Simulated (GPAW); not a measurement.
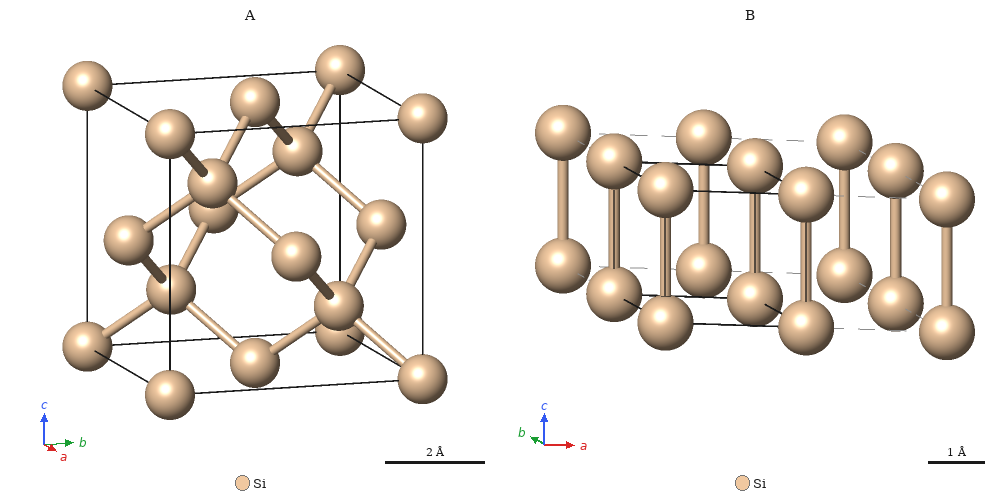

Two structures of Si, each relaxed (cell and atoms) at zero pressure; conventional cells in solid outline, small ones repeated, each panel with its own scale. Alike in all runs: GPAW 26.7.0; functional PBEsol; dispersion D3(BJ); potentials PAW data sets generated in the run's folder for this functional; cutoff 600 eV; occupations fermi-dirac, width 0.05 eV; no spin polarisation; no spin-orbit coupling.

### Give the type and space group of each panel.

A: diamond, Fd-3m; B: simple hexagonal, P6/mmm.

### Rank them by energy, lowest first.

A, then B (+91 meV/atom), static energies at zero smearing.

### Could pressure favour another of these structures?

B is denser (14.3 against 19.7 Å³/atom), so pressure favours it. Setting PΔV equal to ΔE at fixed volumes gives a first estimate of 2.7 GPa for the crossing; compression of both forms, other phases and heat would move it.

### Collect the results in a table.

| panel | space group | E − E(lowest) (meV/atom) | volume (Å³/atom) | gap (eV) |
| --- | --- | --- | --- | --- |
| A | Fd-3m | 0 | 19.7 | 0.48 |
| B | P6/mmm | 91 | 14.3 | metal |

The starts are database entries or structure types tried for this composition, and the most stable form need not be among them. Gaps are the least found among the computed k-points; where the band edges lie elsewhere, the true gap is smaller, at times by an eV.

Caveat: the grids may change between steps; semilocal functionals give gaps below the measured ones.

Of two timed runs behind this (PBEsol+D3(BJ) cell relaxation), the shorter needed 19 s of wall time and the longer 30 s, on one thread of Arm Neoverse V2 or Intel Xeon Platinum 8259CL (Skylake/Cascade Lake). The hosts were shared, so the times are rough.
